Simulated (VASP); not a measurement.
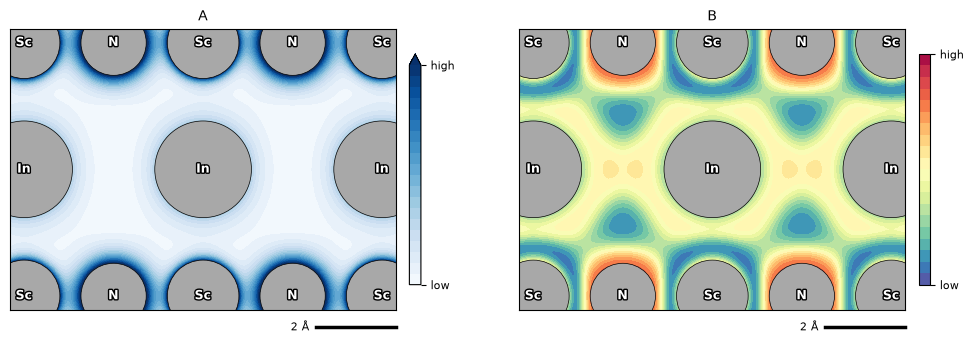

Sc₃InN: 2 fields on the (11̄0) plane of the conventional cell, with unlabelled colour scales. Grey discs cover the atomic cores.

Space group Pm-3m.

The calculation used VASP, Kohn-Sham DFT of a periodic cell, PBE, VASP PAW PBE potentials, recommended.

Q: Which field does each panel show? The fields are: electron localisation function and valence pseudo-density.

A: Panel A: valence pseudo-density. Panel B: electron localisation function. From the grid: Sc–N (2.22 Å): the density is about 0.41 e/Å³ at the midpoint; the ELF peaks at about 0.80 in the valence shell of N, 0.6 Å from its nucleus, and is about 0.15 at the midpoint; no shared electron pair shows on this line. Sc–In (3.15 Å): ρ is about 0.17 e/Å³ halfway; the ELF is about 0.40 at the midpoint.

Timing: the PBE single point behind this (5 atoms in its input) took 56 s of wall time on one MPI rank of Intel Xeon 6975P-C (Granite Rapids). Launch command: `mpirun -np 1 vasp_std > vasp.out`. The host was shared with other jobs, which can slow a run.
